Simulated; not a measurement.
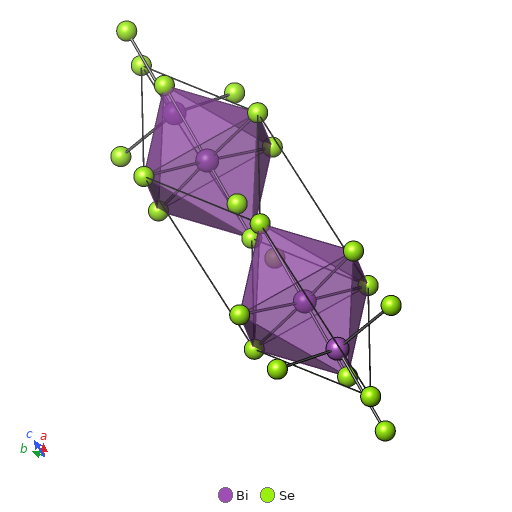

System: Bi₄Se₃, space group R-3m (No. 166). The picture shows the cell.

Starting cell:
```
CELL_PARAMETERS angstrom
2.13019 1.22986 13.18277
-2.13019 1.22986 13.18277
0.00000 -2.45973 13.18277
ATOMIC_POSITIONS crystal
Bi 0.14440 0.14440 0.14440
Bi 0.85560 0.85560 0.85560
Bi 0.28728 0.28728 0.28728
Bi 0.71272 0.71272 0.71272
Se 0.41789 0.41789 0.41789
Se 0.58211 0.58211 0.58211
Se 0.00000 0.00000 0.00000
```

Method: elastic stress-strain coefficients at zero temperature from small strains of the given cell, Voigt order xx yy zz yz xz xy, Cartesian axes of the cell vectors; plane waves with PAW datasets, Γ-centred k mesh. Level: PBEsol, no spin polarisation.

- wave cutoff: 420 eV
- k mesh: 12×12×12
- occupations: Fermi–Dirac
- smearing width: 0.15 eV
- ions: relaxed
- strain amplitude: 0.005

Predict the sound velocities against the direction of travel in the xz plane, from the elastic constants and the density.

Along x the longitudinal wave runs at 2.99 km/s and the transverse ones at 2.14 and 1.15 km/s; along y the longitudinal wave runs at 3.06 km/s and the transverse ones at 1.71 and 1.60 km/s; along z the longitudinal wave runs at 2.38 km/s and the transverse ones at 1.83 and 1.83 km/s; along x + y they run at 3.02, 2.00 and 1.31 km/s (density 8.6 g/cm³). Over all directions E runs from 30 to 91 GPa, a ratio of 3.0, a strong anisotropy. E is 43 GPa along x, 43 GPa along y and 30 GPa along z, and 72 GPa along the body diagonal x + y + z. The Hill averages are K = 43 GPa and G = 20 GPa, Poisson's ratio 0.30; K/G = 2.16.

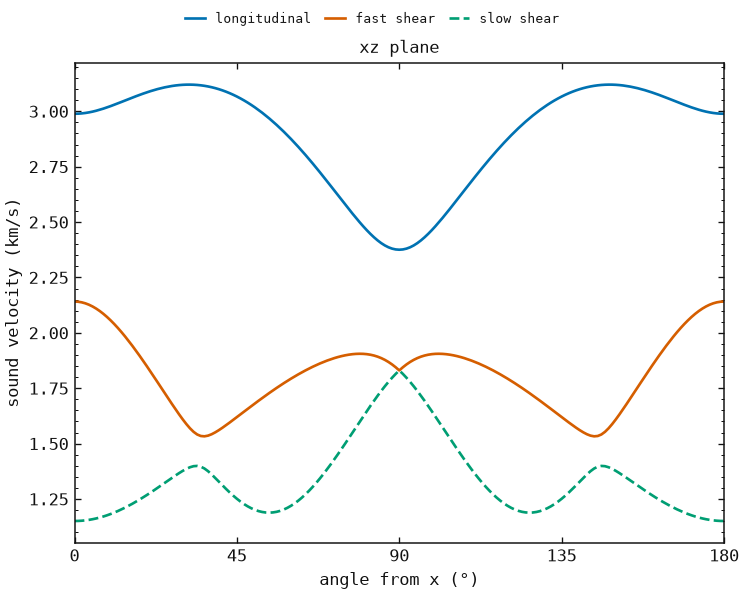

Limits of the calculation: metal sensitive to the k mesh.

Cost: the PBEsol elastic-constant run behind this (7 atoms in its input) took 30 min of wall time on 4 threads of Intel Xeon 6975P-C (Granite Rapids), with a peak memory of 5.4 GiB. Command: `dft run input.yaml --threads 4 --pin off --max-ram 12288MiB --backend cpu --events-out ev --progress --plain --runs-dir out`. The host was shared, so the time is rough. The program was a development build.
